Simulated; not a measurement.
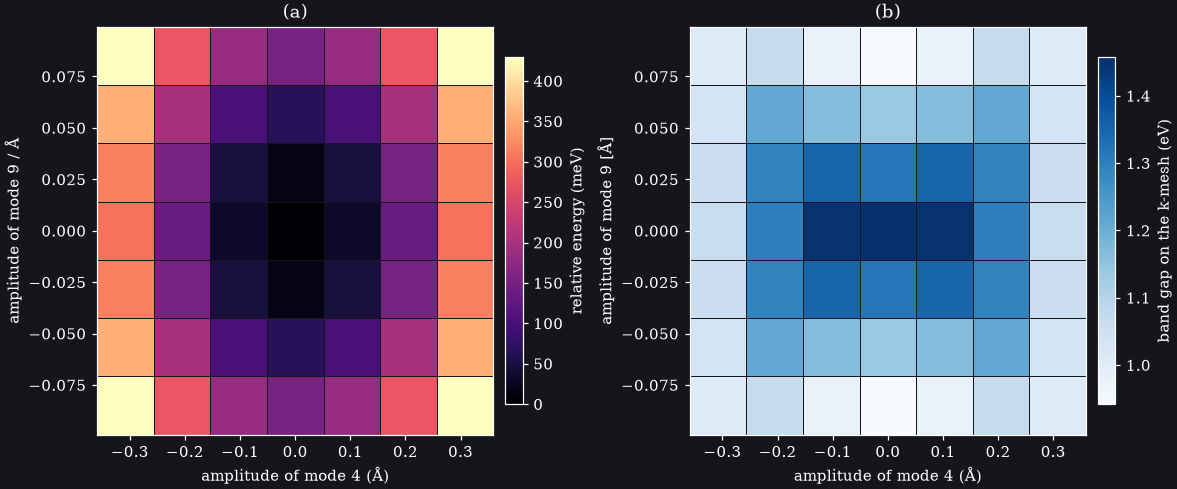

GaP (F-43m, No. 216; 4 atoms in the cell). The energy is mapped over two normal modes frozen in (zone-centre modes of the 4-atom cell of this scan, which folds in the wave vector (0, 1/2, 1/2) of the primitive cell). Coordinates scanned: (1) amplitude of mode 4 (99 cm⁻¹), largest displacement; (2) amplitude of mode 9 (357 cm⁻¹), largest displacement. Nothing is relaxed (the cell and all other modes fixed). The grid has 7 × 7 points; 16 points were computed and 33 follow by symmetry. Points are written as (first, second). Energies: meV per cell, counted from the lowest grid point. Method: DFT PBEsol, scalar-relativistic, plane waves, PAW. Settings: cutoff 420 eV, k-mesh 8×8×6 in the order of the run's cell vectors, gaussian smearing 0.05 eV, no spin polarisation.

Panel (a) is the energy and panel (b) the computed band gap on the k-mesh on the same grid.

The picture shows one coloured cell a grid point.

> How does the band gap on the k-mesh vary over the map, and what is it at the lowest grid point?

It runs from 0.94 eV at (0.000 Å, −0.085 Å) to 1.46 eV at (0.000 Å, 0.000 Å). At the lowest grid point, (0.000 Å, 0.000 Å), it is 1.46 eV.

PAW datasets: the set soft_1.

Cost: the run behind this (4 atoms in its input) took 11 min on one thread of Arm Neoverse N1. Command: `dft run input.yaml --threads 1 --pin off --max-ram 2048MiB --backend cpu --events-out ev --progress --plain --runs-dir out`. The host was shared, and the program was a development build.
